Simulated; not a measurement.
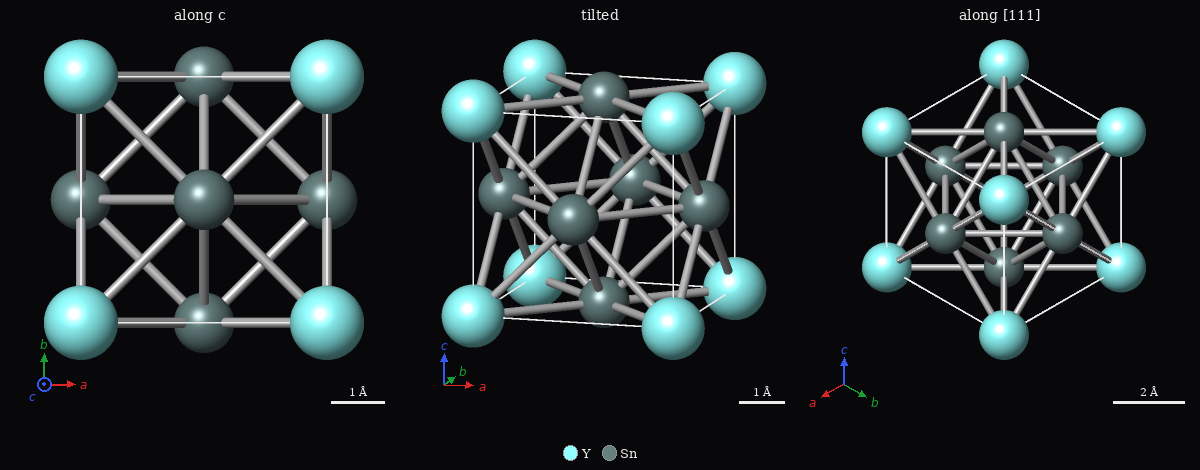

Ball-and-stick model, viewed along the c axis, slightly off an axis and along [111]. One conventional unit cell is framed, with atoms on its boundary repeated.

Count the atoms and give the formula.

Answer. YSn₃. The cell holds 1 Y, 3 Sn, counting shared atoms by their share.

Lattice type?

Answer. Primitive cubic.

Determine the space group.

Answer. Pm-3m (No. 221), with Y on 1a and Sn on 3c.

Name the structure type.

Answer. Cu₃Au (L1₂) type.

Origin of the cell: a structure as deposited in the Crystallography Open Database. The geometry is the end of a relaxation with DFT PBE, scalar-relativistic, plane waves, PAW.

A run of the PBE cell relaxation behind this (4 atoms in its input) took 44 s of wall time on one thread of Arm Neoverse V2, with a peak memory of 0.45 GiB. The host was shared, and the program was a development build.
